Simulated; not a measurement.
# Two runs on PtSe2

System: PtSe2 (3 atoms in the cell).
Method of run A: DFT PBEsol, scalar-relativistic, plane waves, PAW, no spin polarisation.

The structure derives from an entry of the Crystallography Open Database. Text and figures count atoms from 1; the logs count them from 0 in places.

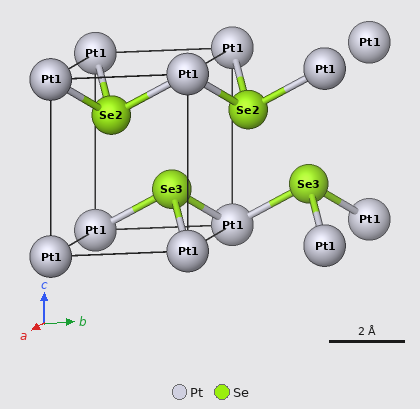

Fig. 1: The structure (ball-and-stick view of the cell of the calculation, set on other vectors, repeated 1 × 2 × 1, seen slightly off an axis; atoms are numbered from 1 in the order of the input). An atom can appear more than once, as a periodic image. Near neighbours in the periodic cell (some may lie outside the picture): Pt has 6 Se at 2.51 Å; Se has 3 Pt at 2.51 Å.

Input file, run A:
```yaml
crystal:
  lattice:
    - [4.863310316, 0.0, 0.0]
    - [0.0, 6.5137665981, 0.0]
    - [0.0, 3.2568832991, 1.8803624494]
  atoms:
    - { symbol: Pt, position: [0.0, 0.0, 0.0] }
    - { symbol: Se, position: [0.7393245382, 0.6666666667, 0.0] }
    - { symbol: Se, position: [0.2606754618, 0.3333333333, 0.0] }
basis:
  ecutwfc: 420
kpoints:
  mp_grid: { grid: [7, 6, 18] }
hamiltonian:
  xc: pbesol
scf:
  occupations: { method: gaussian, width: 0.1 }
output:
  forces: true
  stress: true
  eigenvalues: true
```

Command:
```bash
dft run input.yaml --threads 2 --pin off --max-ram 5120MiB --backend cpu --events-out ev --progress --plain --runs-dir out
```

Hardware: 2 threads of Arm Neoverse V2, 24 GiB of memory available, shared host.

Output, shortened to warnings, some set-up lines, iterations and results (run A):
```
Basis set: ecut = 420 eV, 1169 PW (Γ), exchange–correlation on 72×90×54 points (8 copies of the dense FFT grid, shifted against one another)
Symmetry: 12 space group operations
k-points: 82 of 756
Initial density: superposition of atomic densities (neutral atoms: chi_scale 0, normalization atom), corrected by the library's trained network
[...]
SCF iter   1: F=—  HF=-23233.469687 eV  |F-HF|=—  |Δ(HF+E_count)|=         —  Δρ=3.48e-3  dr2=7.34e-3  ethr=1.77e-3  ⟨swp⟩=5.3  Hψ=9358  notcnv=0
SCF iter   2: F=—  HF=-23233.470899 eV  |F-HF|=—  |Δ(HF+E_count)|=   1.21e-3  Δρ=2.04e-3  dr2=3.00e-3  ethr=1.47e-5  ⟨swp⟩=2.0  Hψ=5408  notcnv=0  defer=57
SCF iter   3: F=—  HF=-23233.469288 eV  |F-HF|=—  |Δ(HF+E_count)|=   1.61e-3  Δρ=3.64e-4  dr2=1.01e-4  ethr=6.00e-6  ⟨swp⟩=2.0  Hψ=4373  notcnv=0  defer=57
SCF iter   4: F=—  HF=-23233.469272 eV  |F-HF|=—  |Δ(HF+E_count)|=   1.51e-5  Δρ=8.97e-5  dr2=5.11e-6  ethr=2.02e-7  ⟨swp⟩=3.0  Hψ=4209  notcnv=0  defer=57
SCF iter   5: F=—  HF=-23233.469272 eV  |F-HF|=—  |Δ(HF+E_count)|=   1.29e-7  Δρ=2.15e-5  dr2=2.55e-7  ethr=1.02e-8  ⟨swp⟩=2.8  Hψ=4111  notcnv=0  defer=57
SCF iter   6: F=-23233.469272 eV  HF=-23233.469272 eV  |F-HF|=3.79e-9  |Δ(HF+E_count)|=   6.10e-8  Δρ=6.25e-6  dr2=2.11e-8  ethr=2.00e-10  ⟨swp⟩=6.5  Hψ=10766  notcnv=0
SCF 1 converged in 6 iterations: F = -23233.469272 eV  dr2 = 2.11e-8
SCF converged after 6 iterations
Free energy (F): -23233.469272 eV
Harris-Foulkes:  -23233.469272 eV  (|F-HF|=3.79e-9)
Internal energy: -23233.463950 eV  (E = F + TS)
E sigma→0 (E₀):  -23233.466611 eV
Entropy (-TS):   -0.005323 eV (-1.774 meV/atom)
Fermi energy:    13.498079 eV
--- Per-component energies (eV) ---
  E_band       = -947.658594
  E_kinetic    = 874.609925
  E_local      = -6548.431161  (includes V_loc(G=0)·N_el)
  E_nonlocal   = -980.478340
  E_hartree    = 3032.361812
  E_xc         = -467.318942
  E_vxc        = -499.079865  (∫ρ·V_xc dr)
  E_paw        = -13053.792119  (= ΣΔE_a)
  E_vpaw       = 140.998016  (= ΣTr[D̂ρ^β])
  E_aug_tail   = -0.001031  (compensation charges beyond the density's cutoff)
  E_ewald      = -6092.717975
  E_core_change = 2.303882  (= ΣΔE_core)
  E_smearing   = -0.005323  (= −TS)
  E_closure    = 0.000000  (closes the sum)
  Σ components = -23233.469272   (vs F -23233.469272, Δ=0.00e0)
--- Forces (eV/Å), atoms counted from 1 ---
  atom   1  Pt     0.00000000    -0.00000000    -0.00000000
  atom   2  Se     0.00972027    -0.00000000     0.00000000
  atom   3  Se    -0.00972027     0.00000000    -0.00000000
  max |Σ_I F_I| component: 3.47e-18 eV/Å
--- Stress (GPa, compression-positive) ---
        0.000234       0.000000       0.000000
       -0.000000      -0.004187       0.000000
        0.000000       0.000000      -0.004187
  P = ⅓ Tr σ = -0.0027 GPa (-0.027 kbar)
```

Run B used a changed input.

The two runs side by side:

```csv
quantity,run A,run B
outcome,converged,converged
free energy per atom (eV),−7744.4898,−7744.8868
"energy per atom, smearing taken to zero (eV)",−7744.4889,−7744.8859
gap on the mesh (eV),0.00,0.00
pressure (GPa),0.00,−3.02
largest force (eV/Å),0.010,0.004
SCF iterations,6,6
irreducible k-points,82,82
plane waves at Γ,1169,1169
wall time (shared host),3.5 s,3.6 s
```

Which change of the input explains these differences?

The change (lines with − go, lines with + come):
```diff
+  dispersion: d3bjatm
```

The total energies belong to different models, so their difference says nothing on which is more stable or more accurate. The pressure goes from 0.00 to −3.02 GPa. The dispersion correction adds attraction between all atoms, which pulls the cell inwards and lowers the pressure. The number of SCF iterations is the same.

Output, shortened to warnings, some set-up lines, iterations and results (run B):
```
Basis set: ecut = 420 eV, 1169 PW (Γ), exchange–correlation on 72×90×54 points (8 copies of the dense FFT grid, shifted against one another)
Symmetry: 12 space group operations
k-points: 82 of 756
Initial density: superposition of atomic densities (neutral atoms: chi_scale 0, normalization atom), corrected by the library's trained network
[...]
SCF iter   1: F=—  HF=-23234.660736 eV  |F-HF|=—  |Δ(HF+E_count)|=         —  Δρ=3.48e-3  dr2=7.34e-3  ethr=1.77e-3  ⟨swp⟩=5.3  Hψ=9358  notcnv=0
SCF iter   2: F=—  HF=-23234.661949 eV  |F-HF|=—  |Δ(HF+E_count)|=   1.21e-3  Δρ=2.04e-3  dr2=3.00e-3  ethr=1.47e-5  ⟨swp⟩=2.0  Hψ=5408  notcnv=0  defer=57
SCF iter   3: F=—  HF=-23234.660337 eV  |F-HF|=—  |Δ(HF+E_count)|=   1.61e-3  Δρ=3.64e-4  dr2=1.01e-4  ethr=6.00e-6  ⟨swp⟩=2.0  Hψ=4373  notcnv=0  defer=57
SCF iter   4: F=—  HF=-23234.660322 eV  |F-HF|=—  |Δ(HF+E_count)|=   1.51e-5  Δρ=8.97e-5  dr2=5.11e-6  ethr=2.02e-7  ⟨swp⟩=3.0  Hψ=4209  notcnv=0  defer=57
SCF iter   5: F=—  HF=-23234.660322 eV  |F-HF|=—  |Δ(HF+E_count)|=   1.29e-7  Δρ=2.15e-5  dr2=2.55e-7  ethr=1.02e-8  ⟨swp⟩=2.8  Hψ=4111  notcnv=0  defer=57
SCF iter   6: F=-23234.660322 eV  HF=-23234.660322 eV  |F-HF|=3.79e-9  |Δ(HF+E_count)|=   6.10e-8  Δρ=6.25e-6  dr2=2.11e-8  ethr=2.00e-10  ⟨swp⟩=6.5  Hψ=10766  notcnv=0
SCF 1 converged in 6 iterations: F = -23234.660322 eV  dr2 = 2.11e-8
SCF converged after 6 iterations
Free energy (F): -23234.660322 eV
Harris-Foulkes:  -23234.660322 eV  (|F-HF|=3.79e-9)
Internal energy: -23234.654999 eV  (E = F + TS)
E sigma→0 (E₀):  -23234.657661 eV
Entropy (-TS):   -0.005323 eV (-1.774 meV/atom)
Fermi energy:    13.498079 eV
--- Per-component energies (eV) ---
  E_band       = -947.658594
  E_kinetic    = 874.609925
  E_local      = -6548.431161  (includes V_loc(G=0)·N_el)
  E_nonlocal   = -980.478340
  E_hartree    = 3032.361812
  E_xc         = -467.318942
  E_vxc        = -499.079865  (∫ρ·V_xc dr)
  E_paw        = -13053.792119  (= ΣΔE_a)
  E_vpaw       = 140.998016  (= ΣTr[D̂ρ^β])
  E_aug_tail   = -0.001031  (compensation charges beyond the density's cutoff)
  E_ewald      = -6092.717975
  E_disp       = -1.191050  (pairwise vdW)
  E_core_change = 2.303882  (= ΣΔE_core)
  E_smearing   = -0.005323  (= −TS)
  E_closure    = 0.000000  (closes the sum)
  Σ components = -23234.660322   (vs F -23234.660322, Δ=0.00e0)
--- Forces (eV/Å), atoms counted from 1 ---
  atom   1  Pt     0.00000000     0.00000000    -0.00000000
  atom   2  Se     0.00442393    -0.00000000     0.00000000
  atom   3  Se    -0.00442393     0.00000000    -0.00000000
  max |Σ_I F_I| component: 4.63e-18 eV/Å
--- Stress (GPa, compression-positive) ---
       -3.063457       0.000000       0.000000
       -0.000000      -2.996217       0.000000
        0.000000       0.000000      -2.996217
  P = ⅓ Tr σ = -3.0186 GPa (-30.186 kbar)
```

For both runs: Spin–orbit coupling is left out, which matters for Pt.
